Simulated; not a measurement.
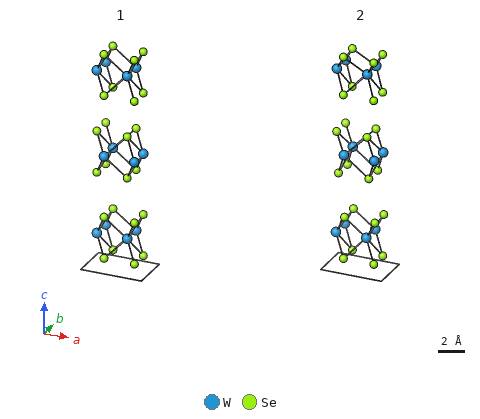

Two geometries of crystalline WSe₂ (set up in P1), drawn at one scale. One is the start of a relaxation, the other its converged end. A ball-and-stick model of the 2 × 2 repeat of the cell, outlined in the plane, without the vacuum, seen slightly off an axis.

Level of theory: DFT PBEsol, scalar-relativistic, plane waves, PAW. Set-up: plane-wave cutoff 420 eV; k-point mesh 12 × 12 × 1; occupations gaussian; smearing width 0.05 eV; no spin polarisation; cell and atoms relaxed; force threshold 0.01 eV/Å; at most 80 steps.

### Which of the two is the end point?

Structure 1 is the relaxed one. Case: all atoms moved at random, sigma 0.1 Å for each component; relaxed back. Over 4 accepted moves (6 points after the start) the energy falls by 240 meV per atom. Largest force component: 7.5 eV/Å at the start, 0.0022 eV/Å at the end. The line search rejected the trial step at point 3 of the run, counted from 0. At 1 point the geometry stayed and the basis and grid were re-selected for the new cell (energy shift of less than 0.05 meV per atom at most each time). The atom that moves furthest relative to the structure's centre is a Se atom (0.22 Å at 15° to the normal (+c side)). Largest moves by element: Se 0.22 Å, W 0.12 Å. In the plane the drawn cell goes a 6.542 → 6.542 Å (0.0 %), b 6.542 → 6.541 Å (0.0 %). Some distances before and after: Se–W 2.245 → 2.522 Å, Se–W 2.740 → 2.524 Å, Se–W 2.322 → 2.524 Å, Se–W 2.353 → 2.522 Å. Bond angles that change, for instance: Se–W–Se 90.8° → 80.8°, W–Se–W 90.7° → 80.8°, W–Se–W 88.2° → 80.8°. The space group, which depends on the tolerance, stays P1 (No. 1). Cost: 3.8 min on 2 threads of AMD EPYC 9R45 96-Core Processor (Zen 5) (shared host), peak memory 1.5 GiB.

Limits of the set-up: without a dispersion correction the spacing of layers or molecules that only dispersion holds together is unreliable.
